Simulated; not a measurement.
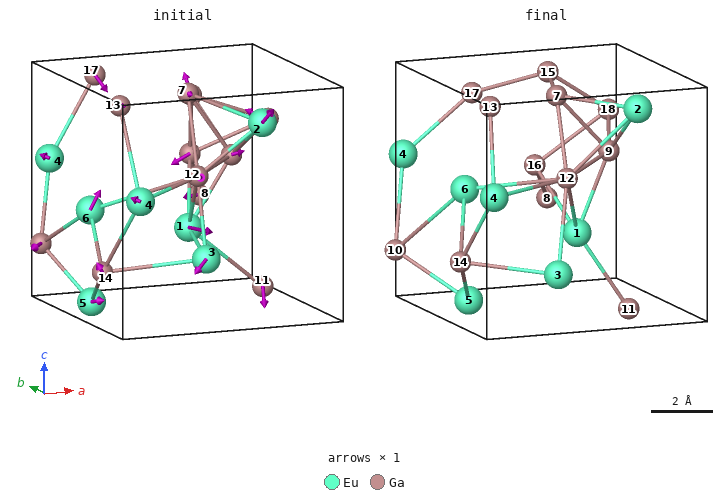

The structure of an amorphous cell of composition EuGa2 (coarse preliminary run) before (left) and after (right) a relaxation, at one scale. The purple arrows give the displacements, at their true length.

Style: ball-and-stick. Shown: the cell of the calculation, slightly off an axis.

All numbers below come from an electronic-structure code, DFT PBE, scalar-relativistic, plane waves, PAW. Settings: plane-wave cutoff 420 eV; k-point mesh 1 × 1 × 1; occupations gaussian; smearing width 0.1 eV; collinear spin; atoms relaxed in a fixed cell; force threshold 0.3 eV/Å; at most 10 steps.

Q: Summarise the run.

A: Eu1 moves most: 0.95 Å along [3 0 −1]. Largest moves by element: Eu 0.95 Å, Ga 0.84 Å. The lattice vectors keep their values. Among the contacts that change: Eu6–Ga11 3.549 → 4.983 Å, Eu2–Ga11 4.472 → 3.263 Å, Eu1–Ga14 4.545 → 3.481 Å, Ga9–Ga11 3.579 → 2.602 Å. Bond angles that change, for instance: Ga11–Eu1–Ga16 90.8° → 125.8°, Eu5–Ga10–Ga8 131.1° → 164.9°, Eu3–Ga17–Eu4 162.2° → 128.4°. After 7 geometry steps the energy has fallen by 417 meV per atom. The largest force component goes from 2.8 to 0.25 eV/Å.

Limits of the set-up: the k-point mesh is coarse for a cell with partly filled bands; the periodic images lie only 7.9 Å apart, so the values are limited by the cell's size; 4f states are treated without a Hubbard U.

The PBE relaxation behind this (18 atoms in its input) took 36 s on 8 threads of Arm Neoverse V2, with a peak memory of 0.91 GiB. Launch command: `dft run input.yaml --threads 8 --pin off --max-ram 14336MiB --backend cpu --events-out ev --progress --plain --runs-dir out`. The host was shared, and the program was a development build.
